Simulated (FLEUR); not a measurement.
# Energy of Ti$_{2}$O along an even scaling of the cell

System: Ti$_{2}$O (3 atoms in the cell).
Method: Kohn-Sham DFT of a periodic cell, LDA, all-electron, no spin polarisation (FLEUR MaX-R8.1 (later development tree)).

The 5 runs differ only in the geometry, by an even scaling of the cell at fixed fractional positions. The structure derives from an entry of the Crystallography Open Database.

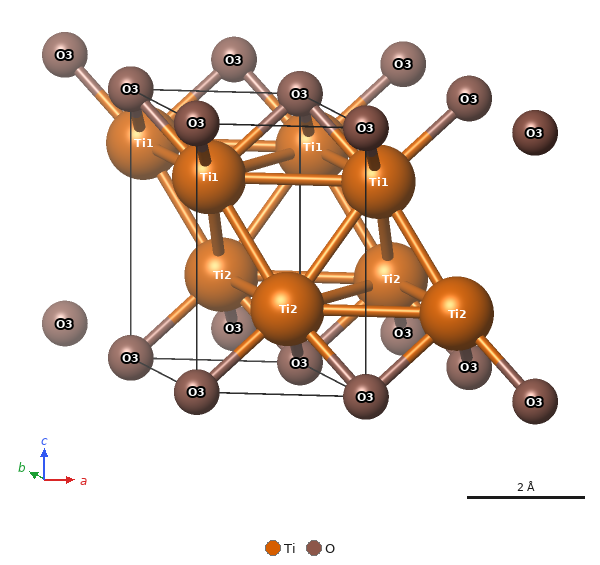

Figure 1. The structure of run 3 (ball-and-stick view of the cell of the calculation, repeated 2 × 2 × 1, seen slightly off an axis; atoms are numbered from 1 in the order of the input).

### Input of run 3
```
<?xml version="1.0" encoding="UTF-8" standalone="no"?>
<fleurInput fleurInputVersion="0.39">
   <comment>
      Ti2O                                                                                                
   </comment>
   <calculationSetup>
      <cutoffs Kmax="4.76" Gmax="14.7" GmaxXC="14.7" numbands="0"/>
      <scfLoop itmax="60" minDistance="0.00001" maxIterBroyd="15" imix="Anderson" alpha="0.05" precondParam="0.0" spinf="2.0" sdNocoIR="T"/>
      <coreElectrons ctail="T" frcor="F" kcrel="0" coretail_lmax="0"/>
      <xcFunctional name="vwn" relativisticCorrections="F"/>
      <magnetism jspins="1"/>
      <soc l_soc="F" theta="0.0" phi="0.0" spav="F"/>
      <expertModes spex="0" secvar="F"/>
      <geometryOptimization l_f="F" forcealpha="1.0" forcemix="BFGS" epsdisp="0.00001" epsforce="0.00001"/>
      <ldaU l_linMix="F" mixParam="0.05" spinf="1.0"/>
   </calculationSetup>
   <cell>
      <bzIntegration valenceElectrons="30.0" mode="hist" fermiSmearingEnergy="0.00183747">
         <kPointListSelection listName="default-1"/>
         <!-- k-points included here -->
         <xi:include xmlns:xi="http://www.w3.org/2001/XInclude" href="kpts.xml"> </xi:include>
      </bzIntegration>
      <!-- symmetry operations included here -->
      <xi:include xmlns:xi="http://www.w3.org/2001/XInclude" href="sym.xml"> </xi:include>
      <bulkLattice scale="1.0000000000">
         <bravaisMatrix>
            <row-1>    5.5168664481572396     0.0000000000000000     0.0000000000000000</row-1>
            <row-2>   -2.7584332240786198     4.7777464933745293     0.0000000000000000</row-2>
            <row-3>    0.0000000000000000     0.0000000000000000     8.9062792252397998</row-3>
         </bravaisMatrix>
      </bulkLattice>
   </cell>
   <atomSpecies>
      <species name="Titanium (Ti)" element="Ti" atomicNumber="22">
         <mtSphere radius="2.06" gridPoints="701" logIncrement="0.017"/>
         <atomicCutoffs lmax="8" lnonsphr="8"/>
         <electronConfig flipSpins="F">
            <coreConfig>(1s1/2) (2s1/2) (2p1/2) (2p3/2)</coreConfig>
            <valenceConfig>(3s1/2) (3p1/2) (3p3/2) (4s1/2) (3d3/2) (3d5/2)</valenceConfig>
            <stateOccupation state="(3d3/2)" spinUp="0.400000" spinDown="0.400000"/>
            <stateOccupation state="(3d5/2)" spinUp="0.600000" spinDown="0.600000"/>
         </electronConfig>
         <energyParameters s="4" p="4" d="3" f="4"/>
         <lo type="SCLO" l="0" n="3" eDeriv="0"/>
         <lo type="SCLO" l="1" n="3" eDeriv="0"/>
         <lo type="SCLO" l="1" n="3" eDeriv="1"/>
         <lo type="SCLO" l="2" n="3" eDeriv="2"/>
         <lo type="SCLO" l="3" n="4" eDeriv="2"/>
      </species>
      <species name="Oxygen (O)" element="O" atomicNumber="8">
         <mtSphere radius="1.57" gridPoints="537" logIncrement="0.02"/>
         <atomicCutoffs lmax="8" lnonsphr="8"/>
         <electronConfig flipSpins="F">
            <coreConfig>(1s1/2)</coreConfig>
            <valenceConfig>(2s1/2) (2p1/2) (2p3/2)</valenceConfig>
            <stateOccupation state="(2p1/2)" spinUp="0.666667" spinDown="0.666667"/>
            <stateOccupation state="(2p3/2)" spinUp="1.333333" spinDown="1.333333"/>
         </electronConfig>
         <energyParameters s="2" p="2" d="3" f="4"/>
         <lo type="SCLO" l="0" n="2" eDeriv="2"/>
         <lo type="SCLO" l="1" n="2" eDeriv="2"/>
         <lo type="SCLO" l="2" n="3" eDeriv="2"/>
      </species>
   </atomSpecies>
   <atomGroups>
      <atomGroup species="Titanium (Ti)">
         <relPos label="                   1">1.000/3.000 -1.000/3.000 -.2787400000</relPos>
         <relPos label="                   2">-1.000/3.000 1.000/3.000 .2787400000</relPos>
         <force calculate="T" relaxXYZ="TTT"/>
      </atomGroup>
      <atomGroup species="Oxygen (O)">
         <relPos label="                   3">.0000000000 .0000000000 .0000000000</relPos>
         <force calculate="T" relaxXYZ="TTT"/>
      </atomGroup>
   </atomGroups>
   <output dos="F" band="F" slice="F">
      <checks vchk="F" cdinf="F"/>
      <bandDOS minEnergy="-.5*Htr" maxEnergy="0.5*Htr" sigma="0.015" storeEVData="T"/>
      <vacuumDOS vacdos="F" integ="F" star="F" nstars="0" locx1="0.0" locy1="0.0" locx2="0.0" locy2="0.0" nstm="0" tworkf="0.0"/>
      <unfoldingBand unfoldBand="F" supercellX="1" supercellY="1" supercellZ="1"/>
      <plotting iplot="0" polar="F">
         <plot TwoD="T" vec1="  1.0  0.0  0.0" vec2="  0.0  1.0  0.0" vec3="  0.0  0.0  1.0" zero="  0.0  0.0  0.0" file="plot"/>
      </plotting>
      <chargeDensitySlicing numkpt="0" minEigenval="0.0" maxEigenval="0.0" nnne="0" pallst="F"/>
      <specialOutput eonly="F"/>
      <moessbauerParams electricFieldGradient="T" isomerShift="T" coreHyperfine="T" valenceHyperfine="T"/>
      <magneticCircularDichroism mcd="F" energyLo="-10.0" energyUp="0.0"/>
   </output>
  <!-- We include the file relax.xml here to enable relaxations (see documentation) -->
  <xi:include xmlns:xi="http://www.w3.org/2001/XInclude" href="relax.xml"> <xi:fallback/> </xi:include>
</fleurInput>
```

Command:
```bash
inpgen -f crystal.txt -profile fastHighL; fleur_MPI
```

Run 4 has the same physical settings and fractional positions; its lattice vectors (Å) are:
```
   2.957818    0.000000    0.000000
  -1.478909    2.561545    0.000000
   0.000000    0.000000    4.775020
```

### Results, with one run withheld

```tsv
run	volume per atom (Å³)	free energy per atom, from the lowest run given (meV)
1	10.900	21.86
2	11.132	7.44
3	11.596	0.00
4	12.059	?
5	12.291	32.46
```

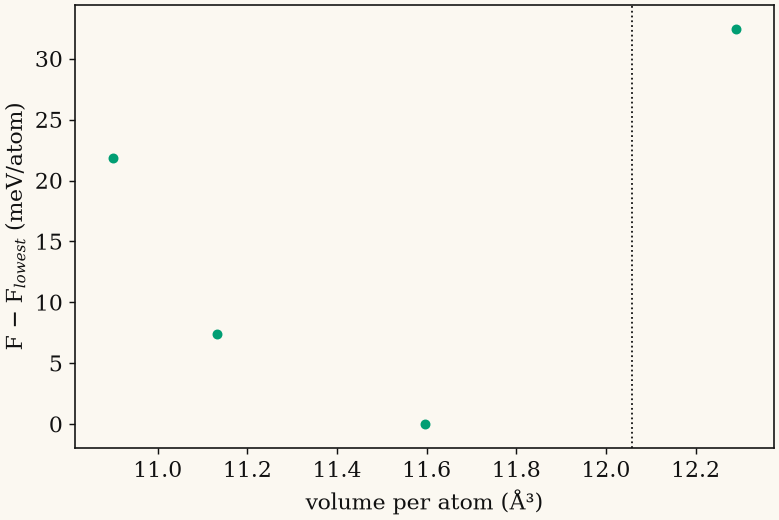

Figure 2. Free energy per atom of the runs given; the dotted line marks run 4.

What should run 4 give?

A quadratic polynomial in V^(−2/3) (the Birch–Murnaghan form), fitted to the 4 runs given, misses them by at most 0.01 meV per atom. With x = V^(−2/3) − 0.19674 Å⁻², it reads F = −0.53227 + 356.42 x + 4.4906e+05 x² (meV per atom). At run 4 it gives 16.55 meV per atom, and the run itself gives 16.66. The fit has its minimum at 11.494 Å³ per atom, where V d²F/dV² gives 214 GPa. Cell shape and fractional positions are held, so this is the stiffness under even scaling; the relaxed bulk modulus wasn't computed.

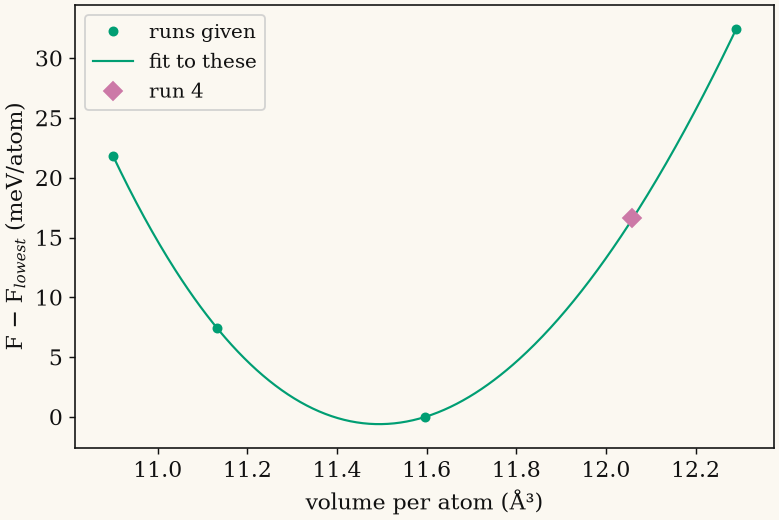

Figure 3. The fit and the withheld run.

### Output (run 4)
```
Welcome to FLEUR        (www.flapw.de)
      MaX-Release 8.1          (www.max-centre.eu)

 ========== k-point set info ==========
 Selected k-point list: default-1
 k-point list type: mesh
 10 x 10 x 6
 Number of k points: 72

 ------------Calculation Setup---------------------------
 Number of MPI-tasks      :            1
 Number of PE/node        :            1
 Number of OMP-threads    :            1
 Most efficient MPI parallelization for:
           1           2           3           4           6           8           9          12          18          24          36          72
 Additional eigenvalue parallelization possible
 Number of basis functions:          567
 Approximate size of matrices (H+S) per k-point:         0.005 GB
 --------------------------------------------------------

 Iteration:     1   Distance:      17.49150340 me/bohr^3

 Iteration:     2   Distance:      14.74655247 me/bohr^3

 Iteration:     3   Distance:       5.94485708 me/bohr^3

 Iteration:     4   Distance:       7.42173599 me/bohr^3

 Iteration:     5   Distance:       2.78080928 me/bohr^3

 Iteration:     6   Distance:       0.72989789 me/bohr^3

 Iteration:     7   Distance:       0.55296732 me/bohr^3

 Iteration:     8   Distance:       0.13287480 me/bohr^3

 Iteration:     9   Distance:       0.09939541 me/bohr^3

 Iteration:    10   Distance:       0.00898782 me/bohr^3

 Iteration:    11   Distance:       0.00589290 me/bohr^3

 Iteration:    12   Distance:       0.00215563 me/bohr^3

 Iteration:    13   Distance:       0.00042263 me/bohr^3

 Iteration:    14   Distance:       0.00040261 me/bohr^3

 Iteration:    15   Distance:       0.00013940 me/bohr^3

 Iteration:    16   Distance:       0.00011816 me/bohr^3

 Iteration:    17   Distance:       0.00006141 me/bohr^3

 Iteration:    18   Distance:       0.00002480 me/bohr^3

 Iteration:    19   Distance:       0.00000468 me/bohr^3

 ********************************************************************
 Run finished successfully
 Stop message:
   all done
 ********************************************************************
```

Time and hardware: 5 timed runs behind this (LDA equation of state; inputs of 3 atoms) took 76 to 91 s of wall time each (median 83 s), on one thread of Intel Xeon Platinum 8488C (Sapphire Rapids). The hosts were shared, so the times are rough.
